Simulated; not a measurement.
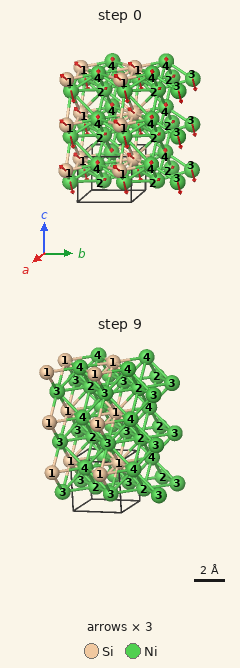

The structure of a crystal of SiNi3 (set up in P1) before (top) and after (bottom) a relaxation, at one scale. The red arrows give the displacements (the part carried along by the change of the cell is left out), 3 times their true length.

A ball-and-stick model of the cell of the calculation, repeated 2 × 2 × 3 with one cell outlined, seen slightly off an axis.

Case: all atoms moved at random, sigma 0.25 Å for each component, cell strained at random, sigma 0.1; relaxed back.

All numbers below come from DFT PBE, scalar-relativistic, plane waves, PAW. (plane-wave cutoff 420 eV; k-point mesh 10 × 10 × 10; occupations gaussian; smearing width 0.15 eV; no spin polarisation; cell and atoms relaxed; force threshold 0.01 eV/Å; at most 80 steps)

Q: What changed between the two?

A: The atom that moves furthest relative to the cell is Ni3 (0.38 Å along [−1 0 −2]). Largest moves by element: Ni 0.38 Å, Si 0.26 Å. The volume changes by +3.0 %, with a 3.316 → 3.506 Å (+5.7 %), b 4.028 → 3.506 Å (−12.9 %), c 3.179 → 3.506 Å (+10.3 %), α 84.0° → 90.0°, β 91.9° → 90.0°, γ 82.7° → 90.0°. Near-neighbour distances that change, for instance: Si1–Ni3 1.718 → 2.479 Å, Ni3–Ni4 3.063 → 2.479 Å, Ni2–Ni3 2.934 → 2.479 Å, Ni2–Ni4 2.109 → 2.479 Å. New near contacts form: Ni3–Ni4 (3.06 → 2.48 Å). The space group (tolerance 0.01 Å) goes from P1 (No. 1) to Pm-3m (No. 221). After 7 accepted moves (9 points after the start) the energy has fallen by 974 meV per atom. The largest force component goes from 9.4 to 0.00026 eV/Å. The pressure goes from 44.91 to −0.01 GPa. The SCF was repeated twice at an unchanged geometry on a basis and grid sized afresh for the cell, which shifted the energy by 4.8 meV per atom at most. Cost: 5.9 min on 2 threads of Arm Neoverse V2 (shared host), peak memory 0.81 GiB.
